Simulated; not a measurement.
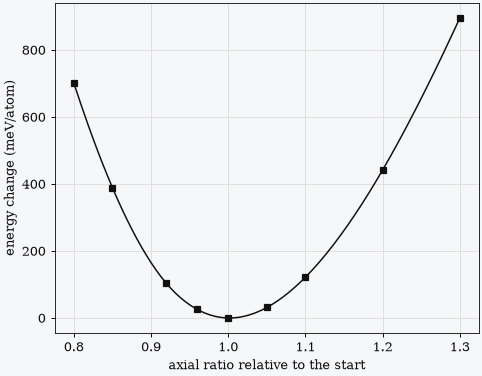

The picture above shows the energy change against relative axial ratio for WN₂, space group P-6m2 (No. 187).

Starting cell:
```xyz
3
Lattice="2.9164 0.0000 0.0000 -1.4582 2.5257 0.0000 0.0000 0.0000 3.9011" Properties=species:S:1:pos:R:3 pbc="T T T"
W     1.4582    0.8419    1.9506
N     2.9164    0.0000    3.1921
N     2.9164    0.0000    0.7090
```

Computed with an electronic-structure code: deformation of a crystal at fixed volume, lengths along the axis scaled against those across it, fractional coordinates fixed, by plane-wave density functional theory with PAW datasets, free energies less that of the undisturbed cell, pressure positive in compression; scalar-relativistic. Level: PBE, no spin polarisation.

- wave cutoff: 420 eV
- k mesh: 12×12×8
- occupations: Gaussian
- smearing width: 0.05 eV
- k shift: (0, 0, 0) (mesh steps)
- start: as given
- path: axial
- axis direction: (0, 0, 1) (Cartesian unit vector)

From this curve and the settings, what does the calculation give for the pressure and gap on the k mesh at the same points?

The pressure goes from 33.1 GPa at relative axial ratio 0.80 to 2.5 GPa at 1.30, not monotonically, with a low of −1.6 GPa at 1.10, and changes sign near 1.06 and 1.24. The gap on the k mesh is closed at 4 of the 9 points and is largest, 1.133 eV, at 1.00.

| axial ratio relative to the start | pressure (GPa) | gap on the k mesh (eV) |
| --- | --- | --- |
| 0.80 | 33.1 | 0.000 |
| 0.85 | 23.3 | 0.000 |
| 0.92 | 11.8 | 0.560 |
| 0.96 | 7.0 | 0.918 |
| 1.00 | 3.3 | 1.133 |
| 1.05 | 0.2 | 0.707 |
| 1.10 | −1.6 | 0.311 |
| 1.20 | −1.4 | 0.000 |
| 1.30 | 2.5 | 0.000 |

Note: gap closes along the scan on a mesh chosen for the insulator; reference crystal is not relaxed; the atomic fractions, and in a volume scan the shape, are frozen while scaling, which makes layered, chain and framework solids too stiff.

Cost: 9 of the runs behind this (PBE single point; inputs of 3 atoms) needed 1.8 to 2.7 s of wall time each (median 2 s), on one thread of Intel Xeon 6975P-C (Granite Rapids). Launch command: `dft run input.yaml --threads 1 --pin off --max-ram 2560MiB --backend cpu --events-out ev --progress --plain --runs-dir out`. The hosts were shared with other jobs. The program was a development build.
